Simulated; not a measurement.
# Single-point calculation, with input and output: TaN (part 3 of 3)

The same run, continued: TaN (6 atoms in the cell); DFT LDA+U, spin-orbit coupling, plane waves, PAW, Ueff = 4 eV on Ta atom 1 d; Ueff = 4 eV on Ta atom 2 d; Ueff = 4 eV on Ta atom 3 d; cutoff 420 eV, 4×4×7 k-mesh, Gaussian smearing of 0.05 eV. The structure derives from an entry of the Crystallography Open Database. It belongs to a series of runs on one base structure; here: random orbitals: random, high filling.

Geometry of the input (Å; fractional positions):
```
5.1850  0.0000  0.0000
-2.5925  4.4903  0.0000
0.0000  0.0000  2.9080
Ta 0.0000  0.0000  0.0000
Ta 0.3333  0.6667  0.5000
Ta 0.6667  0.3333  0.5000
N  0.5000  0.0000  0.0000
N  0.5000  0.5000  0.0000
N  0.0000  0.5000  0.0000
```

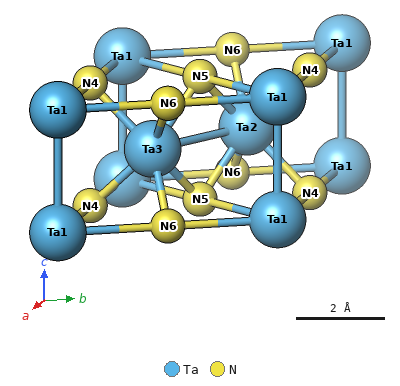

Figure 1. The structure as given in the input (ball-and-stick view of the cell of the calculation, seen slightly off an axis; atoms are numbered from 1 in the order of the input). An atom can appear more than once, as a periodic image.

Output, continued:
```
--- Occupation matrices: 3 shells (run DFT+U table (all-electron-ortho-atomic); ε = 1.63e-3) ---
  Ta0 d_5D: site group D6h (6/mmm)
  Ta0 d_5D spinor Tr n = 3.8819  λ = 0.245 0.245 0.252 0.253 0.337 0.337 0.515 0.515 0.592 0.592  [2× xy 0.50 E5/2g(1.00) | 2× x2-y2 0.39 E3/2g(1.00) | 2× z2 0.56 E1/2g(1.00) | 2× yz 0.39 E3/2g(1.00) | 2× z2 0.44 E1/2g(1.00)]
  specified occupation → Ta0 d_5D spinor: matrix, ‖Δ‖_F = 1.4509, Tr Δ = -1.7819, displaced = 2.1655, d_λ = 1.0890; orbital distance = 1.7915
  Ta1 d_5D: site group D3h (-6m2)
  Ta1 d_5D spinor Tr n = 3.6475  λ = 0.330 0.330 0.336 0.336 0.340 0.340 0.386 0.386 0.432 0.432  [2× xz 0.46 E3/2(1.00) | 2× yz 0.48 E1/2(1.00) | 2× x2-y2 0.50 E5/2(1.00) | 2× x2-y2 0.46 E3/2(1.00) | 2× z2 0.95 E1/2(1.00)]
  specified occupation → Ta1 d_5D spinor: matrix, ‖Δ‖_F = 1.3108, Tr Δ = -1.5475, displaced = 1.9965, d_λ = 1.2013; orbital distance = 1.8375
  Ta2 d_5D: site group D3h (-6m2)
  Ta2 d_5D spinor Tr n = 3.6475  λ = 0.330 0.330 0.336 0.336 0.340 0.340 0.386 0.386 0.432 0.432  [2× xz 0.46 E3/2(1.00) | 2× yz 0.48 E1/2(1.00) | 2× x2-y2 0.50 E5/2(1.00) | 2× x2-y2 0.46 E3/2(1.00) | 2× z2 0.95 E1/2(1.00)]
  specified occupation → Ta2 d_5D spinor: matrix, ‖Δ‖_F = 1.3108, Tr Δ = -1.5475, displaced = 1.9965, d_λ = 1.2013; orbital distance = 1.8375
  Tr n, λ and their labels are of the run-group-symmetrised matrices; stabiliser: 48 of 48 elements of G0×{1,Θ} (closed), max defect 5.1e-5 at τ = 3.5e-4
```

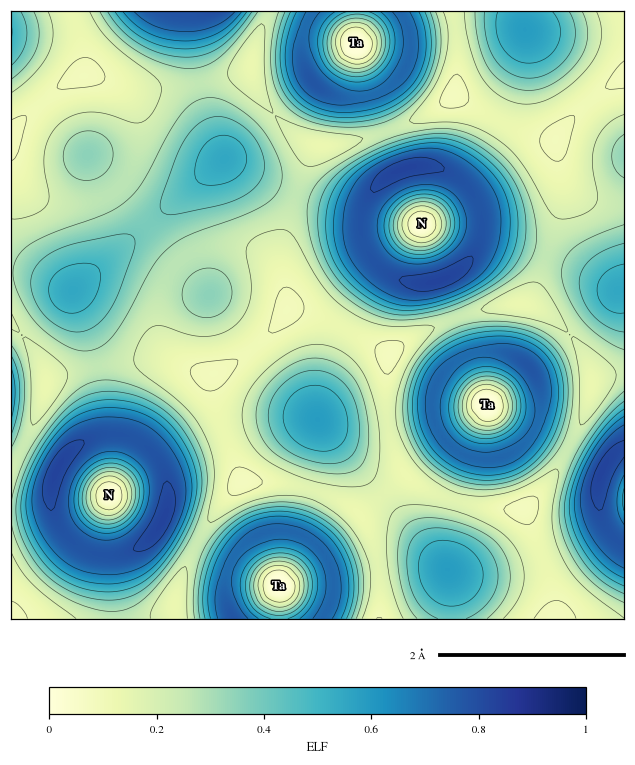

Figure 2. Electron localisation function on the (111) plane of the conventional cell. Atoms in the plane: Ta and N. Ta–N (2.09 Å): the ELF is about 0.25 at the midpoint; a polar contact without a shared pair, in a metal. Ta–Ta (2.99 Å): the ELF is about 0.15 at the midpoint; no shared electron pair. The ELF has a maximum of about 0.55 in the space between the atoms. The strong features right at Ta lie inside the PAW spheres (semicore, d or f shells) and say nothing about bonding. The fields are those of the smooth PAW valence density.

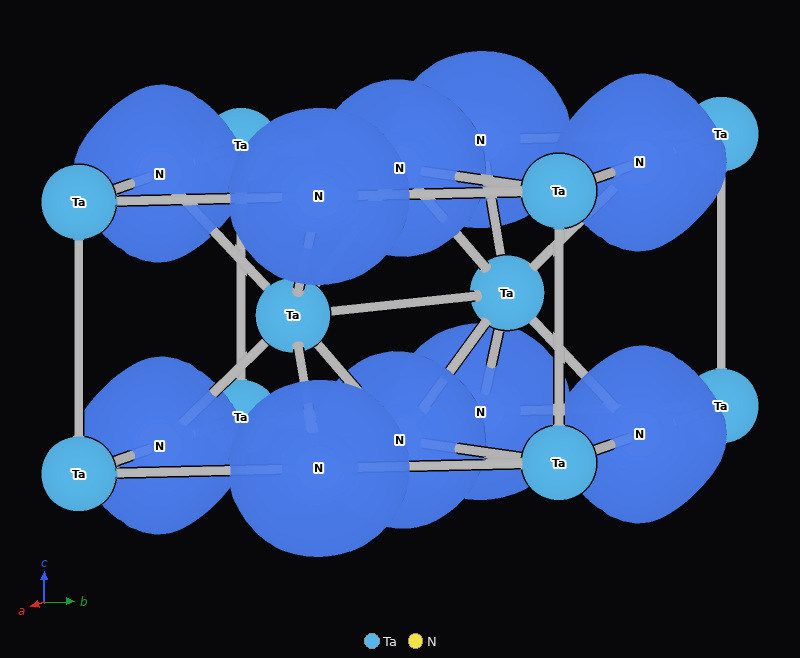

Figure 3. Isosurface of the electron localisation function at 0.6 (blue), seen slightly off an axis. Only the valence region is drawn (cores and ρ < 0.01 e/Å³ removed). Sticks mark near contacts. The outline is the cell set on symmetry axes. Profiles from the grid: Ta–N (2.09 Å): the ELF is about 0.25 at the midpoint; a polar contact without a shared pair, in a metal. Ta–Ta (2.91 Å): the ELF is about 0.40 at the midpoint; no localised pair between them.

Summary:

```tsv
quantity	value
outcome	converged
space group (tolerance 0.01 Å)	P6/mmm (191)
electrons treated	54
free energy	−30240.2660 eV
Fermi energy	19.260 eV
gap on the k-point mesh	none (metallic)
net moment of the cell	0.00 μB
integrated absolute moment	0.00 μB
pressure	−3.76 GPa
largest force (length of the vector)	under 0.001 eV/Å
hardware	8 threads of Arm Neoverse V1, 24 GiB of memory available, shared host
wall time	42 s (CPU time 5.5 min)
peak memory	1.3 GiB
```

The program warns: starting moments were lost or changed; the typed occupations were not kept; the SCF threshold is looser than advised for the printed stress.
